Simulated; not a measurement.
```yaml
crystal:
  lattice:
    - [3.16739, 0.00000, 0.00000]
    - [-1.58369, 2.74304, 0.00000]
    - [0.00000, 0.00000, 5.28850]
  atoms:
    - { symbol: Co, position: [0.00000, 0.00000, 0.00714] }
    - { symbol: Co, position: [0.33333, 0.66667, 0.50714] }
    - { symbol: O, position: [0.00000, 0.00000, 0.36786] }
    - { symbol: O, position: [0.33333, 0.66667, 0.86786] }
```

Space group P6₃mc; a cell that goes back to a database of computed crystals (as listed there, or changed since), not necessarily the ambient phase; spin-polarised.

The calculation used an electronic-structure code, DFT PBE, scalar-relativistic, plane waves, PAW.

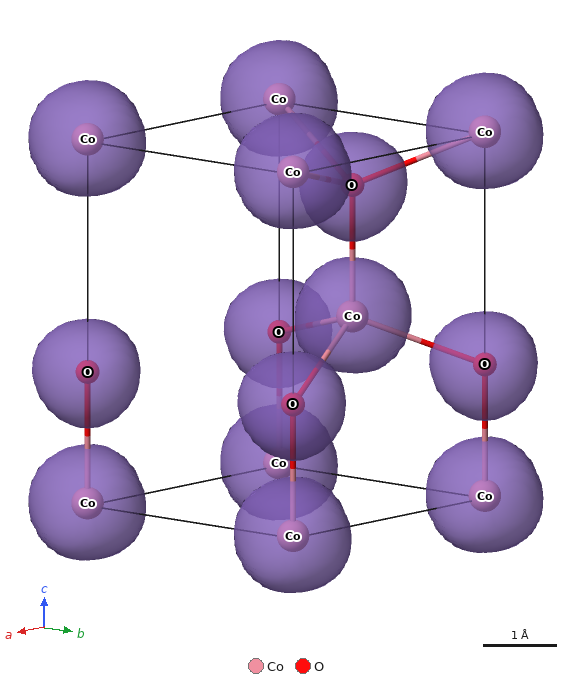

CoO. Isosurface of the valence charge density (pseudo) at 1 e/Å³ (purple), seen at an oblique angle. Sticks mark near contacts.

The density is the valence pseudo-density of a PAW calculation; it isn't the true density close to the nuclei.

Q: What does this surface tell about the bonding?

A: At this value the density breaks into separate islands; it holds about 80 % of the electrons treated as valence (semicore included). It bridges none of the near contacts. It is pinched off along the shortest Co–O (1.91 Å) and Co–O (1.97 Å) contacts. On the grid the lowest density along these lines, outside the cores, is 0.73 e/Å³ (Co–O, 1.91 Å) and 0.62 e/Å³ (Co–O, 1.97 Å).

Q: How are the moments arranged in this solution?

A: Antiferromagnetic in this solution, which needn't be the ground state, with some nearest magnetic neighbours parallel and some opposed; site moments Co: +2.1 μB and −2.1 μB in one cell of 4 atoms, with smaller moments on O (±0.16 μB).

Run time: a run of the PBE cell relaxation behind this (4 atoms in its input) took 9.8 min on one thread of Arm Neoverse N1, with a peak memory of 0.63 GiB. The command was `dft run input.yaml --threads 1 --pin off --max-ram 2560MiB --backend cpu --events-out ev --progress --plain --runs-dir out`. The host was shared, and the program was a development build.
